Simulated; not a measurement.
**Geometry relaxation of Ta7N9 (part 3 of 3)**

The same run, continued: Ta7N9 (slab, 16 atoms in the cell); DFT PBEsol, scalar-relativistic, plane waves, PAW, no spin polarisation; cutoff 420 eV, 6×6×1 k-mesh, Gaussian smearing of 0.1 eV. The structure derives from an entry of the Crystallography Open Database. The input holds or restrains some coordinates. It belongs to a series of runs on one base structure; here: clean slab, lower half held.

Geometry of the input (Å; fractional positions):
```
5.1789  0.0000  0.0000
-2.5895  4.4851  0.0000
0.0000  0.0000  22.7920
Ta 0.0000  0.0000  0.3729
N  0.0000  0.3934  0.3729
N  0.3934  0.0000  0.3729
N  0.6066  0.6066  0.3729
Ta 0.3333  0.6667  0.4365
Ta 0.6667  0.3333  0.4365
Ta 0.0000  0.0000  0.5000
N  0.0000  0.3934  0.5000
N  0.3934  0.0000  0.5000
N  0.6066  0.6066  0.5000
Ta 0.3333  0.6667  0.5635
Ta 0.6667  0.3333  0.5635
Ta 0.0000  0.0000  0.6271
N  0.0000  0.3934  0.6271
N  0.3934  0.0000  0.6271
N  0.6066  0.6066  0.6271
```

Output, continued
```
  k-point 6: bands = ["-65.8763", "-65.8763", "-65.7364", "-65.7364", "-65.5198", "-65.4119", "-65.3235", "-32.8420", "-32.6199", "-32.6199", "-32.6060", "-32.5882", "-32.5882", "-32.3835", "-32.3835", "-32.2778", "-32.2437", "-32.2402", "-32.2402", "-32.1576", "-32.1576", "-32.0762", "-32.0413", "-32.0413", "-31.9862", "-31.8981", "-31.8981", "-31.6729", "-12.9200", "-12.9200", "-12.6917", "-11.8139", "-11.4914", "-11.4914", "-10.6556", "-10.6556", "-10.6062", "-4.3833", "-4.3652", "-4.3652", "-4.0205", "-4.0205", "-3.8324", "-3.0200", "-3.0200", "-2.5804", "-2.1471", "-2.1471", "-2.1321", "-1.8338", "-1.8087", "-1.8087", "-0.7946", "-0.7946", "-0.7379", "-0.7379", "-0.5115", "-0.4617", "0.0820", "0.1980", "0.1980", "0.8965", "1.0488", "1.0488", "1.1565", "1.9920", "2.0116", "2.0116", "2.1869", "2.1869", "4.2093", "4.6077", "5.0074", "5.0074", "5.1645", "5.1645", "5.5562", "6.0961", "6.1021", "6.1021", "6.3509", "6.3509", "6.6057", "6.7849"]
--- Relaxed structure (6 steps of the walk, 6 accepted, 0 SCFs on fresh bases) ---
  F+E_penalty+E_count = -72063.64591222 eV   max|allowed force component| = 2.339e-2 eV/Å
  atoms:
    - { symbol: Ta, position: [0.0, 0.0, 0.37293796230000004] }
    - { symbol: N, position: [-5.551115123125783e-17, 0.3933709415, 0.37293796230000004] }
    - { symbol: N, position: [0.39337094150000007, 0.0, 0.37293796230000004] }
    - { symbol: N, position: [0.6066290585000002, 0.6066290585, 0.37293796230000004] }
    - { symbol: Ta, position: [0.3333333333333333, 0.6666666666666669, 0.4364689811000001] }
    - { symbol: Ta, position: [0.666666666666667, 0.33333333333333337, 0.4364689811000001] }
    - { symbol: Ta, position: [-7.149124164277946e-19, -1.2333967975203195e-30, 0.49839331020031574] }
    - { symbol: N, position: [2.7755575615628914e-17, 0.39155722188122777, 0.5014609709422729] }
    - { symbol: N, position: [0.39155722188122777, -8.539920726776715e-20, 0.5014609709422729] }
    - { symbol: N, position: [0.6084427781187725, 0.6084427781187723, 0.5014609709422729] }
    - { symbol: Ta, position: [0.3333333333333333, 0.6666666666666669, 0.569915702760784] }
    - { symbol: Ta, position: [0.666666666666667, 0.33333333333333337, 0.569915702760784] }
    - { symbol: Ta, position: [-2.260375440112464e-18, -3.896516625061912e-30, 0.6219820837369224] }
    - { symbol: N, position: [-2.7755575615628914e-17, 0.3718543263137129, 0.6219592680555656] }
    - { symbol: N, position: [0.37185432631371296, -1.2468774989223575e-18, 0.6219592680555656] }
    - { symbol: N, position: [0.6281456736862874, 0.6281456736862873, 0.6219592680555656] }
```

Trajectory as extended XYZ (Å, eV, eV/Å), 6 frames, from step=1 to step=6
```
16
Lattice="5.1789 0.0000 0.0000 -2.5895 4.4851 0.0000 0.0000 0.0000 22.7920" Properties=species:S:1:pos:R:3:forces:R:3 step=1 energy=-72061.94017
Ta    0.0000    0.0000    8.5000    0.0000   0.0000   0.1938
N    -1.0186    1.7643    8.5000    1.0416  -1.8041   2.6382
N     2.0372    0.0000    8.5000   -2.0832   0.0000   2.6382
N     1.5708    2.7208    8.5000    1.0416   1.8041   2.6382
Ta    0.0000    2.9901    9.9480    0.0000   0.0000  -5.0892
Ta    2.5895    1.4950    9.9480    0.0000   0.0000  -5.0892
Ta    0.0000    0.0000   11.3960    0.0000   0.0000   0.0000
N    -1.0186    1.7643   11.3960    0.0636  -0.1102   0.0000
N     2.0372    0.0000   11.3960   -0.1272   0.0000   0.0000
N     1.5708    2.7208   11.3960    0.0636   0.1102   0.0000
Ta    0.0000    2.9901   12.8440    0.0000   0.0000   5.0892
Ta    2.5895    1.4950   12.8440    0.0000   0.0000   5.0892
Ta    0.0000    0.0000   14.2920    0.0000   0.0000  -0.1938
N    -1.0186    1.7643   14.2920    1.0416  -1.8041  -2.6382
N     2.0372    0.0000   14.2920   -2.0832   0.0000  -2.6382
N     1.5708    2.7208   14.2920    1.0416   1.8041  -2.6382
16
Lattice="5.1789 0.0000 0.0000 -2.5895 4.4851 0.0000 0.0000 0.0000 22.7920" Properties=species:S:1:pos:R:3:forces:R:3 step=2 energy=-72063.52433
Ta    0.0000    0.0000    8.5000    0.0000   0.0000   0.5374
N    -1.0186    1.7643    8.5000    1.0155  -1.7588   2.8659
N     2.0372    0.0000    8.5000   -2.0309   0.0000   2.8659
N     1.5708    2.7208    8.5000    1.0155   1.7588   2.8659
Ta    0.0000    2.9901    9.9480    0.0000   0.0000  -4.1717
Ta    2.5895    1.4950    9.9480    0.0000   0.0000  -4.1717
Ta    0.0000    0.0000   11.4173    0.0000   0.0000  -1.2131
N    -1.0244    1.7743   11.4566    0.1827  -0.3164  -0.4855
N     2.0488    0.0000   11.4566   -0.3654   0.0000  -0.4855
N     1.5650    2.7107   11.4566    0.1827   0.3164  -0.4855
Ta    0.0000    2.9901   12.9772    0.0000   0.0000   0.3096
Ta    2.5895    1.4950   12.9772    0.0000   0.0000   0.3096
Ta    0.0000    0.0000   14.1416    0.0000   0.0000   0.7656
N    -0.9496    1.6447   14.1519   -0.4275   0.7405   0.1632
N     1.8992    0.0000   14.1519    0.8550   0.0000   0.1632
N     1.6399    2.8403   14.1519   -0.4275  -0.7405   0.1632
16
Lattice="5.1789 0.0000 0.0000 -2.5895 4.4851 0.0000 0.0000 0.0000 22.7920" Properties=species:S:1:pos:R:3:forces:R:3 step=3 energy=-72063.58513
Ta    0.0000    0.0000    8.5000    0.0000   0.0000   0.0890
N    -1.0186    1.7643    8.5000    0.9696  -1.6794   2.7461
N     2.0372    0.0000    8.5000   -1.9392   0.0000   2.7461
N     1.5708    2.7208    8.5000    0.9696   1.6794   2.7461
Ta    0.0000    2.9901    9.9480    0.0000   0.0000  -4.2937
Ta    2.5895    1.4950    9.9480    0.0000   0.0000  -4.2937
Ta    0.0000    0.0000   11.2897    0.0000   0.0000   1.3073
N    -1.0181    1.7633   11.4373    0.1090  -0.1888  -0.1622
N     2.0361    0.0000   11.4373   -0.2181   0.0000  -0.1622
N     1.5714    2.7218   11.4373    0.1090   0.1888  -0.1622
Ta    0.0000    2.9901   12.9911    0.0000   0.0000  -0.0417
Ta    2.5895    1.4950   12.9911    0.0000   0.0000  -0.0417
Ta    0.0000    0.0000   14.2056    0.0000   0.0000  -0.4645
N    -0.9590    1.6610   14.1776   -0.0866   0.1500  -0.0036
N     1.9179    0.0000   14.1776    0.1732   0.0000  -0.0036
N     1.6305    2.8241   14.1776   -0.0866  -0.1500  -0.0036
16
Lattice="5.1789 0.0000 0.0000 -2.5895 4.4851 0.0000 0.0000 0.0000 22.7920" Properties=species:S:1:pos:R:3:forces:R:3 step=4 energy=-72063.64450
Ta    0.0000    0.0000    8.5000    0.0000   0.0000   0.2831
N    -1.0186    1.7643    8.5000    1.0119  -1.7526   2.8054
N     2.0372    0.0000    8.5000   -2.0237   0.0000   2.8054
N     1.5708    2.7208    8.5000    1.0119   1.7526   2.8054
Ta    0.0000    2.9901    9.9480    0.0000   0.0000  -4.3517
Ta    2.5895    1.4950    9.9480    0.0000   0.0000  -4.3517
Ta    0.0000    0.0000   11.3609    0.0000   0.0000   0.0375
N    -1.0125    1.7537   11.4307   -0.0238   0.0412  -0.0145
N     2.0250    0.0000   11.4307    0.0475   0.0000  -0.0145
N     1.5770    2.7314   11.4307   -0.0238  -0.0412  -0.0145
Ta    0.0000    2.9901   12.9869    0.0000   0.0000   0.1207
Ta    2.5895    1.4950   12.9869    0.0000   0.0000   0.1207
Ta    0.0000    0.0000   14.1892    0.0000   0.0000  -0.1008
N    -0.9620    1.6663   14.1775   -0.0376   0.0650  -0.0432
N     1.9241    0.0000   14.1775    0.0751   0.0000  -0.0432
N     1.6274    2.8188   14.1775   -0.0376  -0.0650  -0.0432
16
Lattice="5.1789 0.0000 0.0000 -2.5895 4.4851 0.0000 0.0000 0.0000 22.7920" Properties=species:S:1:pos:R:3:forces:R:3 step=5 energy=-72063.64591
Ta    0.0000    0.0000    8.5000    0.0000   0.0000   0.2657
N    -1.0186    1.7643    8.5000    1.0118  -1.7526   2.8039
N     2.0372    0.0000    8.5000   -2.0237   0.0000   2.8039
N     1.5708    2.7208    8.5000    1.0118   1.7526   2.8039
Ta    0.0000    2.9901    9.9480    0.0000   0.0000  -4.3432
Ta    2.5895    1.4950    9.9480    0.0000   0.0000  -4.3432
Ta    0.0000    0.0000   11.3594    0.0000   0.0000   0.0227
N    -1.0139    1.7562   11.4293    0.0025  -0.0043  -0.0055
N     2.0278    0.0000   11.4293   -0.0050   0.0000  -0.0055
N     1.5755    2.7289   11.4293    0.0025   0.0043  -0.0055
Ta    0.0000    2.9901   12.9895    0.0000   0.0000  -0.0031
Ta    2.5895    1.4950   12.9895    0.0000   0.0000  -0.0031
Ta    0.0000    0.0000   14.1762    0.0000   0.0000   0.0234
N    -0.9629    1.6678   14.1757   -0.0094   0.0163  -0.0048
N     1.9258    0.0000   14.1757    0.0188   0.0000  -0.0048
N     1.6266    2.8173   14.1757   -0.0094  -0.0163  -0.0048
16
Lattice="5.1789 0.0000 0.0000 -2.5895 4.4851 0.0000 0.0000 0.0000 22.7920" Properties=species:S:1:pos:R:3:forces:R:3 step=6 energy=-72063.64591
Ta    0.0000    0.0000    8.5000    0.0000   0.0000   0.2658
N    -1.0186    1.7643    8.5000    1.0119  -1.7526   2.8038
N     2.0372    0.0000    8.5000   -2.0238   0.0000   2.8038
N     1.5708    2.7208    8.5000    1.0119   1.7526   2.8038
Ta    0.0000    2.9901    9.9480    0.0000   0.0000  -4.3431
Ta    2.5895    1.4950    9.9480    0.0000   0.0000  -4.3431
Ta    0.0000    0.0000   11.3594    0.0000   0.0000   0.0225
N    -1.0139    1.7562   11.4293    0.0025  -0.0044  -0.0055
N     2.0278    0.0000   11.4293   -0.0051   0.0000  -0.0055
N     1.5755    2.7289   11.4293    0.0025   0.0044  -0.0055
Ta    0.0000    2.9901   12.9895    0.0000   0.0000  -0.0030
Ta    2.5895    1.4950   12.9895    0.0000   0.0000  -0.0030
Ta    0.0000    0.0000   14.1762    0.0000   0.0000   0.0234
N    -0.9629    1.6678   14.1757   -0.0094   0.0163  -0.0047
N     1.9258    0.0000   14.1757    0.0188   0.0000  -0.0047
N     1.6266    2.8173   14.1757   -0.0094  -0.0163  -0.0047
```

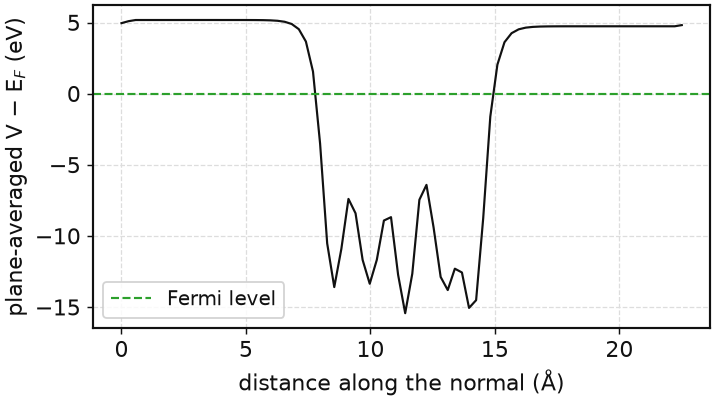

**Figure 1.** Plane average of the electrostatic potential energy of an electron across the cell, from the Fermi level. The vacuum level lies 4.74 eV above the Fermi level on the upper side and 5.18 eV on the lower.

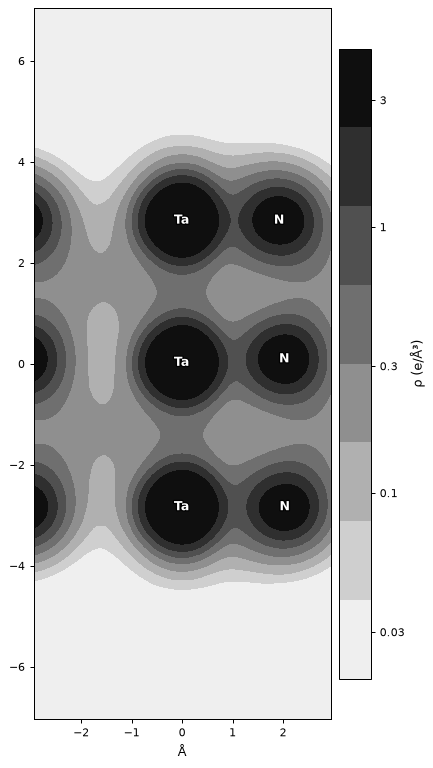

**Figure 2.** Valence pseudo-density on the (100) plane of the calculation cell, a cut from vacuum to vacuum. Ta–N (1.93 Å): ρ is about 1.2 e/Å³ halfway. Ta–Ta (2.82 Å): ρ is about 0.4 e/Å³ halfway. Ta–N (2.04 Å): ρ is about 0.91 e/Å³ halfway. Ta–Ta (2.86 Å): ρ at the midpoint is about 0.37 e/Å³. The density dies away to nearly zero in the vacuum. The plotted fields are those of the smooth pseudo-waves, so they aren't physical inside the PAW spheres.

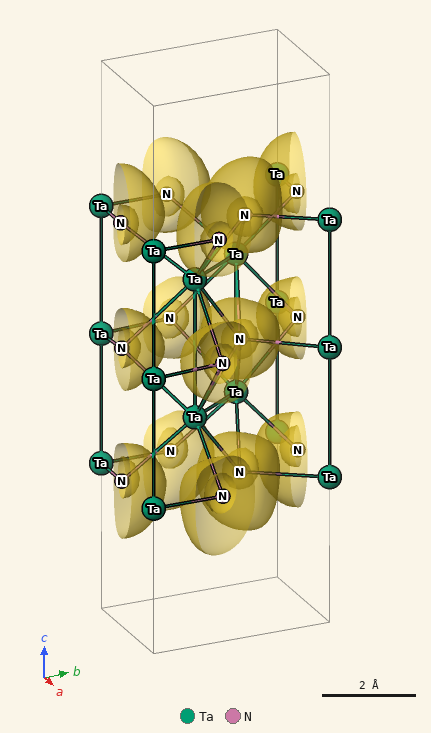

**Figure 3.** Isosurface of the electron localisation function at 0.65 (yellow), seen slightly off an axis. Core shells and regions of very low density are left out. Sticks mark near contacts. Profiles from the grid: Ta–N (1.93 Å): the ELF is about 0.35 at the midpoint. Ta–Ta (2.82 Å): the ELF is about 0.55 at the midpoint (no localised pair between them).

Summary

| quantity | value |
| --- | --- |
| outcome | converged under the restraints of the input |
| electrons treated | 136 |
| free energy | −72063.6459 eV |
| work function, top face | 4.74 eV |
| work function, bottom face | 5.18 eV |
| Fermi energy | 2.324 eV |
| gap on the k-point mesh | none (metallic) |
| final volume | 529.41 Å³ |
| work function (upper face) | 4.74 eV |
| largest force (length of the vector) at the end, held atoms and coordinates included | 4.343 eV/Å |
| wall time | 2.2 min (CPU time 4.2 min) |
| peak memory | 0.96 GiB |

Remarks

Warnings of the run: the exchange-correlation potential is rough where the density is thin. Spin–orbit coupling is left out, which matters for Ta.
